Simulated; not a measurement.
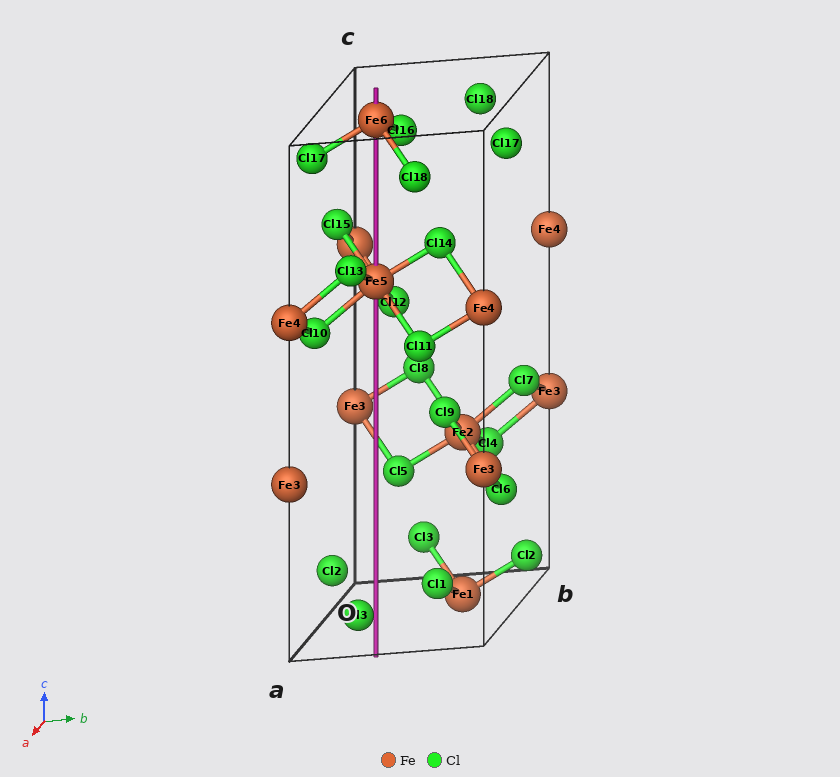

Crystal: FeCl3, the geometry relaxed with DFT PBE+D3(BJ), scalar-relativistic, plane waves, PAW. The coloured rod is the axis of a symmetry operation of the crystal. All values are computed from the atomic coordinates in the standard setting (tolerance 0.002 Å).

a = 6.100 Å, b = 6.100 Å, c = 17.529 Å, α = 90.00°, β = 90.00°, γ = 120.00°.

| atom | x | y | z |
| --- | --- | --- | --- |
| Fe1 | 0.3333 | 0.6667 | 0.0098 |
| Fe2 | 0.3333 | 0.6667 | 0.3235 |
| Cl1 | 0.6469 | 0.6428 | 0.0785 |
| Cl2 | 0.3572 | 0.0041 | 0.0785 |
| Cl3 | 0.9959 | 0.3531 | 0.0785 |
| Cl4 | 0.0198 | 0.6905 | 0.2548 |
| Cl5 | 0.3095 | 0.3293 | 0.2548 |
| Cl6 | 0.6707 | 0.9802 | 0.2548 |
| Fe3 | 0.0000 | 0.0000 | 0.3432 |
| Fe4 | 0.0000 | 0.0000 | 0.6568 |
| Cl7 | 0.3135 | 0.9761 | 0.4119 |
| Cl8 | 0.0239 | 0.3374 | 0.4119 |
| Cl9 | 0.6626 | 0.6865 | 0.4119 |
| Cl10 | 0.6865 | 0.0239 | 0.5881 |
| Cl11 | 0.9761 | 0.6626 | 0.5881 |
| Cl12 | 0.3374 | 0.3135 | 0.5881 |
| Fe5 | 0.6667 | 0.3333 | 0.6765 |
| Fe6 | 0.6667 | 0.3333 | 0.9902 |
| Cl13 | 0.9802 | 0.3095 | 0.7452 |
| Cl14 | 0.6905 | 0.6707 | 0.7452 |
| Cl15 | 0.3293 | 0.0198 | 0.7452 |
| Cl16 | 0.3531 | 0.3572 | 0.9215 |
| Cl17 | 0.6428 | 0.9959 | 0.9215 |
| Cl18 | 0.0041 | 0.6469 | 0.9215 |

Take the operation x, y, z → −x+y+1, −x+1, z.

What kind of operation is it, and where does it lie?

It is a 3-fold rotation, about the line along [0 0 1] through (2/3, 1/3, 1/2).

Onto which atom does it carry each atom (up to whole multiples of a, b and c)?

Fe1 → Fe1, Fe2 → Fe2, Cl1 → Cl3, Cl2 → Cl1, Cl3 → Cl2, Cl4 → Cl6, Cl5 → Cl4, Cl6 → Cl5, Fe3 → Fe3, Fe4 → Fe4, Cl7 → Cl9, Cl8 → Cl7, Cl9 → Cl8, Cl10 → Cl12, Cl11 → Cl10, Cl12 → Cl11, Fe5 → Fe5, Fe6 → Fe6, Cl13 → Cl15, Cl14 → Cl13, Cl15 → Cl14, Cl16 → Cl18, Cl17 → Cl16, Cl18 → Cl17.

What is the crystal's space group?

R-3 (No. 148, hexagonal axes).

Timing: the PBE+D3(BJ) cell relaxation behind this (8 atoms in its input) took 9.3 min on 4 threads (processor not recorded). The program was a development build.
